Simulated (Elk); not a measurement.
## Energy of Ge along an even scaling of the cell

System: Ge (2 atoms in the cell).
Method: Kohn-Sham DFT of a periodic cell, PBEsol, APW+lo converged, no spin polarisation (Elk 11.2.3 (patched build)).

The 7 runs differ only in the geometry, by an even scaling of the cell at fixed fractional positions. The structure derives from a Materials Project entry.

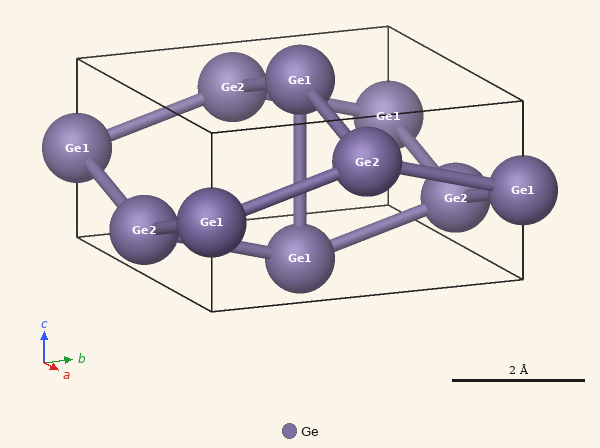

Figure 1. The structure of run 4 (ball-and-stick view of the cell 2 times as large as that of the calculation, set on its symmetry axes, seen slightly off an axis; atoms are numbered from 1 in the order of the input). An atom can appear more than once, as a periodic image.

**Input file (elk.in) of run 4**
```
tasks
  0

xctype
  22

rgkmax
  10.0

gmaxvr
  20.0

lmaxapw
  10

lmaxo
  10

nrmtscf
  1.5

nxlo
  2

lorbcnd
  .true.

nempty
  8

epspot
  1e-06

epsengy
  1e-05

maxscl
  120

stype
  3

swidth
  0.001837466

tforce
  .true.

sppath
  './'

avec
  -4.86508047957 4.86508047957 2.64072717874
  4.86508047957 -4.86508047957 2.64072717874
  4.86508047957 4.86508047957 -2.64072717874

atoms
  1
  'Ge.in'
  2
  0.5000000000 0.5000000000 0.0000000000   0.000 0.000 0.000
  0.2500000000 0.7500000000 0.5000000000   0.000 0.000 0.000

ngridk
  11 11 11
```

**Species file Ge.in of run 4**
```
 'Ge'                                       : spsymb
 'germanium'                                : spname
  -32.0000                                  : spzn
   132414.6196                              : spmass
  0.353553E-06    2.3600    46.1060    500    : rminsp, rmt, rmaxsp, nrmt
  12                                        : nstsp
   1   0   1   2.00000  T                   : nsp, lsp, ksp, occsp, spcore
   2   0   1   2.00000  T
   2   1   1   2.00000  T
   2   1   2   4.00000  T
   3   0   1   2.00000  T
   3   1   1   2.00000  T
   3   1   2   4.00000  T
   3   2   2   4.00000  F
   3   2   3   6.00000  F
   4   0   1   2.00000  F
   4   1   1   1.00000  F
   4   1   2   1.00000  F
   1                                        : apword
    0.1500   0  F                           : apwe0, apwdm, apwve
   0                                        : nlx
   5                                        : nlorb
   0   2                                    : lorbl, lorbord
    0.1500   0  F                           : lorbe0, lorbdm, lorbve
    0.1500   1  F
   1   2                                    : lorbl, lorbord
    0.1500   0  F                           : lorbe0, lorbdm, lorbve
    0.1500   1  F
   2   2                                    : lorbl, lorbord
    0.1500   0  F                           : lorbe0, lorbdm, lorbve
    0.1500   1  F
   2   2                                    : lorbl, lorbord
    0.1500   0  F                           : lorbe0, lorbdm, lorbve
   -1.0759   0  T
   0   2                                    : lorbl, lorbord
    0.1500   0  F                           : lorbe0, lorbdm, lorbve
   -0.4380   0  T
```

Command:
```bash
OMP_NUM_THREADS=2 elk
```

Run 2 has the same physical settings and fractional positions; its lattice vectors (Å) are:
```
  -2.539695    2.539695    1.378526
   2.539695   -2.539695    1.378526
   2.539695    2.539695   -1.378526
```

**Results, with one run withheld**

```tsv
run	volume per atom (Å³)	free energy per atom, from the lowest run given (meV)
1	17.413	13.70
2	17.783	?
3	18.154	0.50
4	18.524	0.00
5	18.895	3.02
6	19.265	9.20
7	19.636	18.23
```

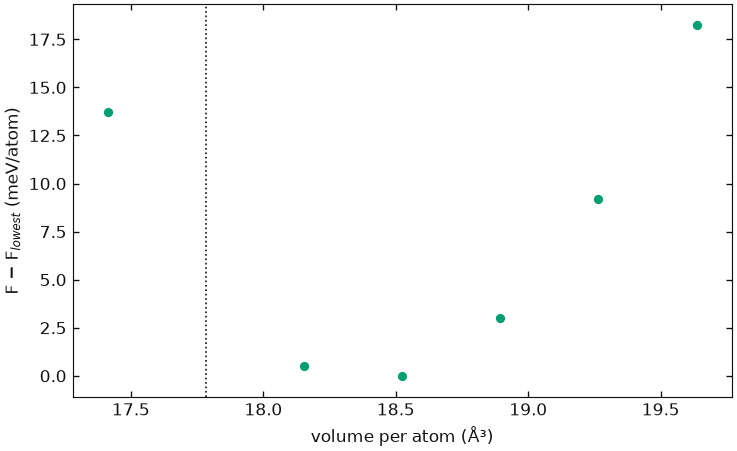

Figure 2. Free energy per atom of the runs given; the dotted line marks run 2.

Estimate the energy of run 2 from the others.

A cubic polynomial in V^(−2/3) (the Birch–Murnaghan form), fitted to the 6 runs given, misses them by under 0.01 meV per atom. With x = V^(−2/3) − 0.14233 Å⁻², it reads F = 0.47831 − 1191.3 x + 4.899e+05 x² + 5.755e+05 x³ (meV per atom). At run 2 it gives 4.93 meV per atom, and the run itself gives 4.92. The fit has its minimum at 18.388 Å³ per atom, where V d²F/dV² gives 78.5 GPa. Cell shape and fractional positions are held, so this is the stiffness under even scaling; the relaxed bulk modulus wasn't computed.

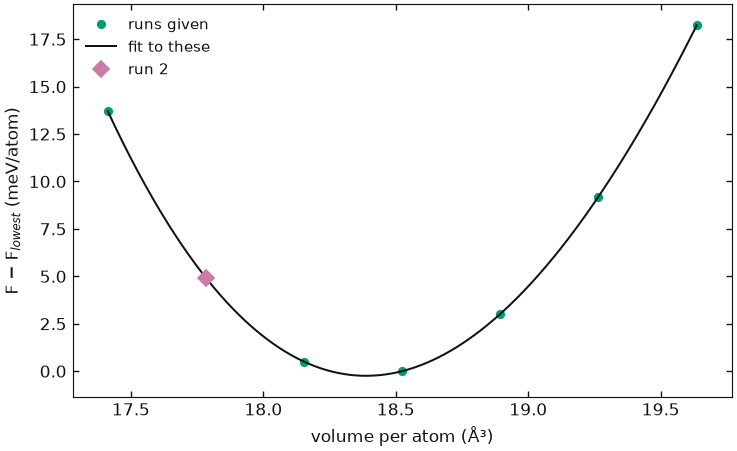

Figure 3. The fit and the withheld run.

**End of the output (run 2)**
```
[...]

Charges :
 core                        :    36.00000000
 valence                     :    28.00000000
 interstitial                :    3.149913848
 muffin-tins (core leakage)
  species : 1 (Ge)
   atom 1                    :    30.42504308     (  0.4244795327E-03)
   atom 2                    :    30.42504308     (  0.4244795327E-03)
 total in muffin-tins        :    60.85008615
 total calculated charge     :    63.99915101
 total charge                :    64.00000000
 error                       :   0.8489937010E-03

┌──────────────────────────────┐
│ Self-consistent loop stopped │
└──────────────────────────────┘

Warning : core states of species 1 leak from the muffin-tin :   0.4244795327E-03

Wrote STATE.OUT

Warning : forces can be off the total's slope at a low rgkmax or by a GGA

Forces :
 species :    1 (Ge)
  atom :    1
   Hellmann-Feynman          :    -0.00000000    0.00000000    0.00000000
   IBS                       :     0.00000000   -0.00000000   -0.00000000
   total force               :    -0.00000000    0.00000000    0.00000000
   total magnitude           :     0.00000000
  atom :    2
   Hellmann-Feynman          :     0.00000000    0.00000000    0.00000000
   IBS                       :    -0.00000000   -0.00000000   -0.00000000
   total force               :     0.00000000   -0.00000000    0.00000000
   total magnitude           :     0.00000000
```

The program warns: core states of species 1 leak from the muffin-tin; forces can be off the total's slope: 2 to 8 per cent in diamond at rgkmax 7 and under, 4e-4 Ha/bohr in iron by PBE: check them with a larger rgkmax.

Time and hardware: 7 timed runs behind this (PBEsol equation of state; inputs of 2 atoms) needed 2.8 to 3.2 min of wall time each (median 3.1 min), on 2 threads of Arm Neoverse V1. The hosts were shared with other jobs.
